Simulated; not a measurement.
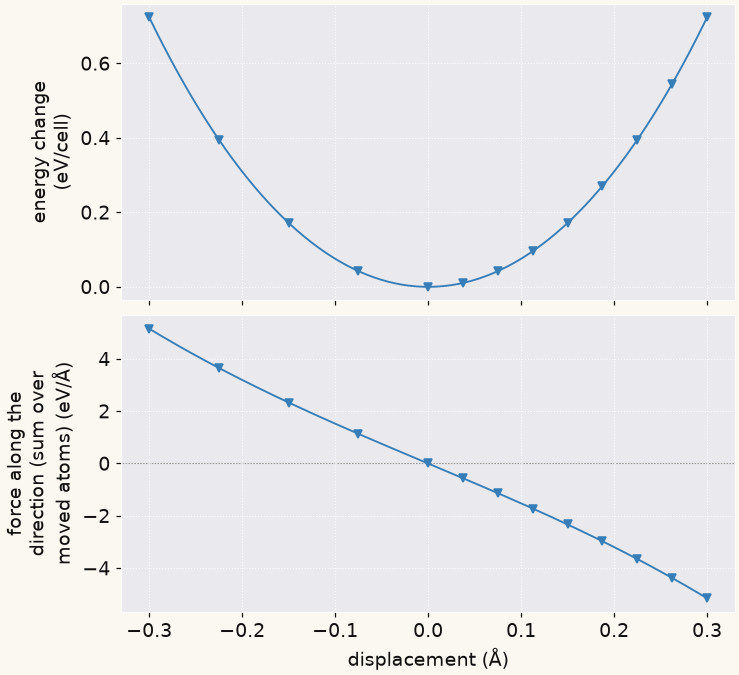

The figure shows the energy change and force along the direction (sum over moved atoms) against displacement for AlN, space group F-43m (No. 216).

Starting cell:
```yaml
crystal:
  lattice:
    - [0.00000, 2.18399, 2.18399]
    - [2.18399, 0.00000, 2.18399]
    - [2.18399, 2.18399, 0.00000]
  atoms:
    - { symbol: Al, position: [0.00000, 0.00000, 0.00000] }
    - { symbol: N, position: [0.75000, 0.75000, 0.75000] }
```

Method: all atoms of one element of a crystal moved along a line, all else fixed, by plane-wave density functional theory with PAW datasets, free energies less that of the undisturbed cell; scalar-relativistic. Level: r2SCAN, no spin polarisation.

- wave cutoff: 500 eV
- k mesh: 10×10×10
- occupations: Gaussian
- smearing width: 0.05 eV
- k shift: (0, 0, 0) (mesh steps)
- start: as given
- moved element: Al
- direction: (0, −0.7071, −0.7071) (Cartesian unit vector)

The points at displacement −0.225, −0.075, 0.15 and 0.3 follow from computed ones by symmetry.

### Is the given structure stable along this path?

Yes: the energy rises on both sides of the starting structure, which is therefore a minimum along this path.

### Read off the course of the force along the direction (sum over moved atoms).

It falls from 5.2 eV/Å at displacement −0.3000 Å to −5.2 eV/Å at 0.3000 Å, and changes sign near 0.000 Å.

### What does the calculation give for the harmonic force constant k (E = k x²/2 near the start)?

15 eV/Å².

Keep in mind: reference crystal is not relaxed.

Timing: 8 of the runs behind this (r2SCAN single point; inputs of 2 atoms) took 6.4 to 9 s of wall time each (median 8.8 s), on one thread of Arm Neoverse V2 or Intel Xeon at 2.5 GHz (Skylake/Cascade Lake). Launch command: `dft run input.yaml --threads 1 --pin off --max-ram 2560MiB --backend cpu --events-out ev --progress --plain --runs-dir out`. The hosts were shared, so the times are rough. The program was a development build.
